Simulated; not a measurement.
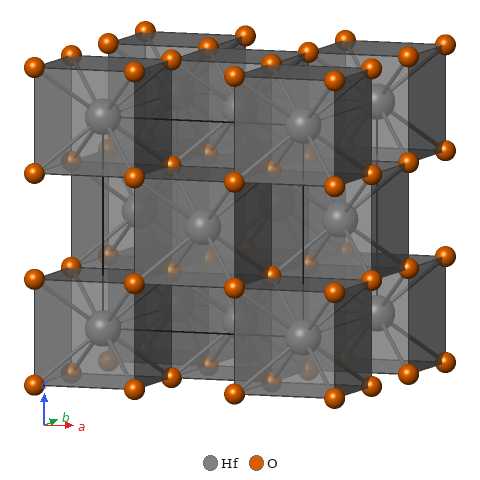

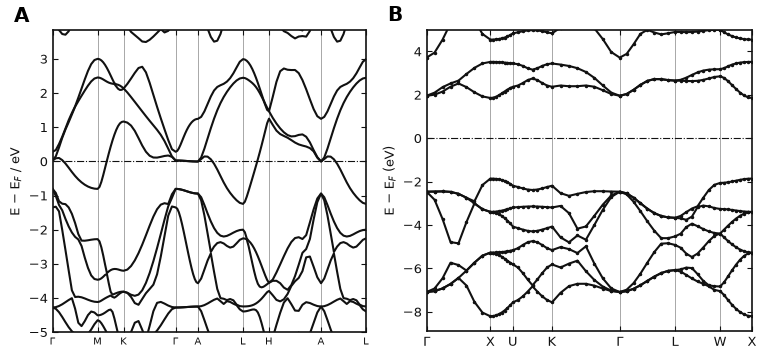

The first picture shows a structure, the second two computed band structures of different materials (energies from the Fermi level, put mid-gap where there is a gap). The structure was calculated with DFT, PBE, all-electron PAW with datasets made for the crystal, scalar-relativistic, no spin polarisation.

Which plot belongs to the structure shown?

Answer. B. The structure is HfO2, space group Fm-3m, 3 atoms in the cell, and the calculation gives a gap of 3.7 eV. The other plot: A is TaS2, space group P-3m1 (No. 164), 3 atoms in the cell (PBE, metal).

Cost: of two timed runs behind this (inputs of 3 atoms), the shorter took 20 s of wall time and the longer 36 s, on one thread of Arm Neoverse V1. The hosts were shared, so the times are rough. The program was a development build.
